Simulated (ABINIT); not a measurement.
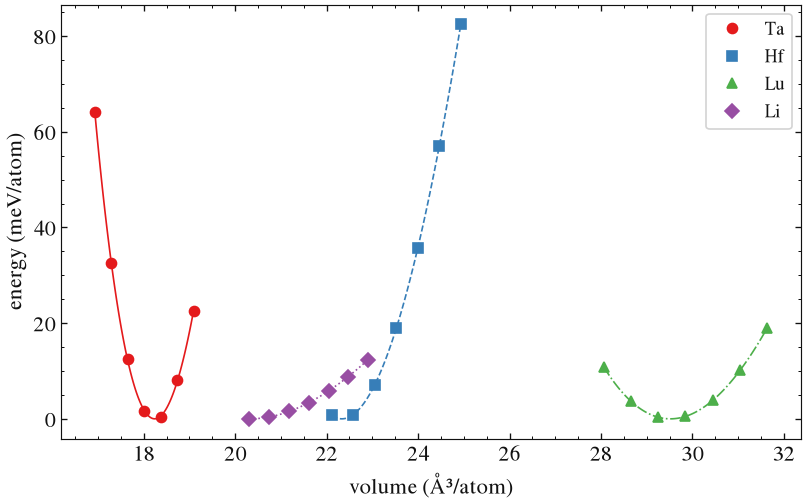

Method: plane-wave DFT, no spin polarisation; energies at scaled volumes of the given cell, shape and fractions fixed, counted from the fit's minimum, third-order Birch-Murnaghan fit (ABINIT 10.8.3). Level: PBE.

- occupations: Fermi–Dirac
- smearing width: 0.05 eV
- potentials: JTH PAW PBE v2.0

Caption: Energy against volume, with one curve for each element, for Hf, Li, Lu and Ta (all in space group Im-3m (No. 229)).

Settings that differ: Ta: wave cutoff 272 eV, k mesh 11×11×11; Hf: wave cutoff 517 eV, k mesh 10×10×10; Lu: wave cutoff 626 eV, k mesh 10×10×10; Li: wave cutoff 354 eV, k mesh 11×11×11.

The fitted equilibrium volumes, smallest first, are Ta 18.239, Li 20.321, Hf 22.333, Lu 29.517 Å³/atom. The fitted bulk moduli, smallest first, are Li 14.6, Lu 44.7, Hf 103.7, Ta 195.4 GPa.

Caveats: the fit and the printed pressures may not fully agree, or the minimum may lie near the end of the range (Li); pressures at fixed basis lie under the slope of the energies; the cutoff is too low for a sound stress, which is left out (Ta).

Time and hardware: 4 timed runs behind this (PBE equation of state) took 17 s to 5.8 min of wall time each, on one thread of Arm Neoverse V1 or Arm Neoverse V2. Launch command: `abinit run.abi > log 2>&1`. The hosts were shared, so the times are rough.
